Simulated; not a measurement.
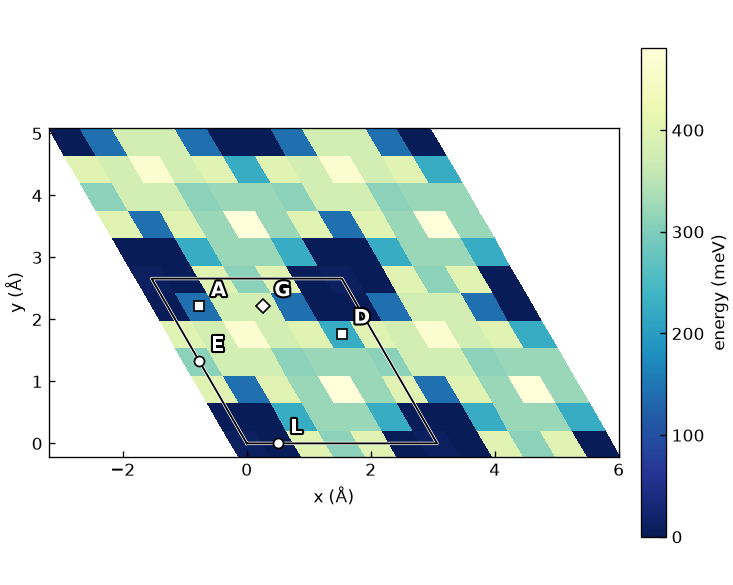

O on a SiC(001) slab cut from the P6_3mc phase, its upper half relaxed before the scan (32 atoms of substrate and one adsorbate in a 2 × 2 cell). 
- O is moved over the surface cell at a fixed height above a rigid substrate; the origin of the map has the adsorbate above Si29; the height is held at 2.80 Å.
- Places are given modulo a cell vector. The map is drawn in real space over the plane of the surface.
- The scan uses a 6 × 6 grid; 10 points were computed and 26 follow by symmetry.
- Places are given in fractions of the 1 × 1 surface cell.
- Energies are in meV, from the lowest grid point.
- Energies and slopes of some neighbouring points disagree (a jump in structure or state, or too coarse a mesh). The magnetic moment jumps between some neighbouring points. At a fixed height the lowest place need not be the adsorption site.
- Computed with DFT PBE+D3(BJ), scalar-relativistic, plane waves, PAW. Settings: cutoff 420 eV, k-mesh 6×6×1, gaussian smearing 0.05 eV, spin-polarised.

Drawn: one coloured cell a grid point, the outline of one cell of the 2 × 2 shown, lettered points.

### Is A the lowest point of the computed grid?

No. A lies 142 meV above the lowest grid point, which is at (0/6, 1/6) of the cell vectors [nearest 1 Si at 2.85 Å].

### Rank the lettered points by energy, lowest first.

L (0 meV), A (142 meV), D (225 meV), E (310 meV), G (378 meV).

PAW datasets: the set soft_1.

Run time: the run behind this (33 atoms in its input) needed 31 min (wall time) on 4 threads of Intel Xeon 6975P-C (Granite Rapids). Launch command: `dft run input.yaml --threads 4 --pin off --max-ram 12288MiB --backend cpu --events-out ev --progress --plain --runs-dir out`. The host was shared, so the time is rough. The program was a development build.
